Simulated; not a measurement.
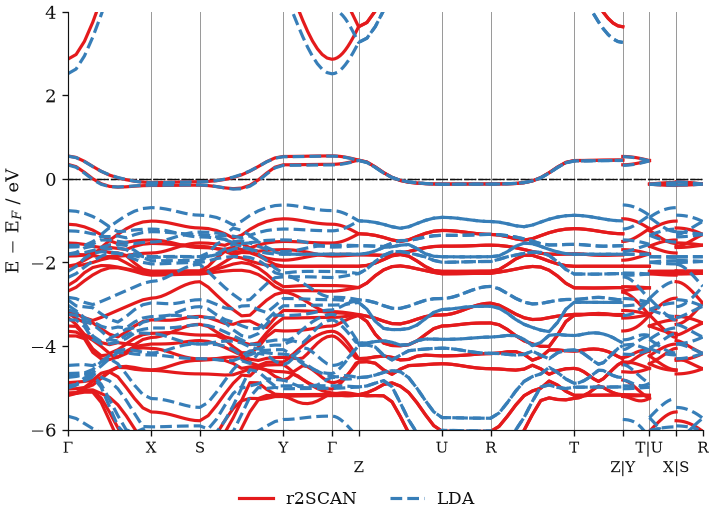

Band structures of CuSiO3, space group Pmma, 10 atoms in the cell (a = 8.96 Å, b = 2.86 Å, c = 4.92 Å, α = 90.00°, β = 90.00°, γ = 90.00°), by two methods on the same cell. Each is counted from its own Fermi level.

Question: What changes from one method to the other?

Answer: Both give a metal. Levels within 1 eV of the Fermi level in either run differ by 0.11 eV on average and by 0.33 eV at most (between S and Y). Filled levels 1 to 5 eV under it lie 0.33 eV deeper on average in r2SCAN than in LDA.

Settings. r2SCAN: built-in PAW, no spin polarisation, no spin-orbit coupling, 3×9×6 k mesh, 500 eV cutoff, Fermi-Dirac smearing of 0.05 eV. LDA: built-in PAW, no spin polarisation, no spin-orbit coupling, 3×9×6 k mesh, 420 eV cutoff, Fermi-Dirac smearing of 0.05 eV.

In reduced coordinates of the cell that was run, X is (0, 0.5, 0), S is (0, 0.5, 0.5), Y is (0, 0, 0.5), Z is (0.5, 0, 0), U is (0.5, 0.5, 0), R is (0.5, 0.5, 0.5) and T is (0.5, 0, 0.5). Bands are joined in order of energy. The cell is at −8 GPa in LDA and −4 GPa in r2SCAN. The run has no spin polarisation, though such a crystal can be magnetic. Semilocal functionals often make such compounds metallic where correlation or magnetic order opens a gap, which also shifts bond lengths. The PAW data sets were made with another functional. The k mesh is thin for a metal, so its Fermi level is uncertain. The cell is a database's computed one.

Wall-clock times with 10 atoms in the input: LDA band structure, 37 s; r2SCAN band structure, 59 s. They ran on 4 threads of AMD EPYC 7571. Launch command: `dft run input.yaml --threads 4 --pin off --max-ram 11264MiB --backend cpu --events-out ev --progress --plain --runs-dir out`. Each time covers all that its run computed. The hosts were shared with other jobs. The program was a development build.
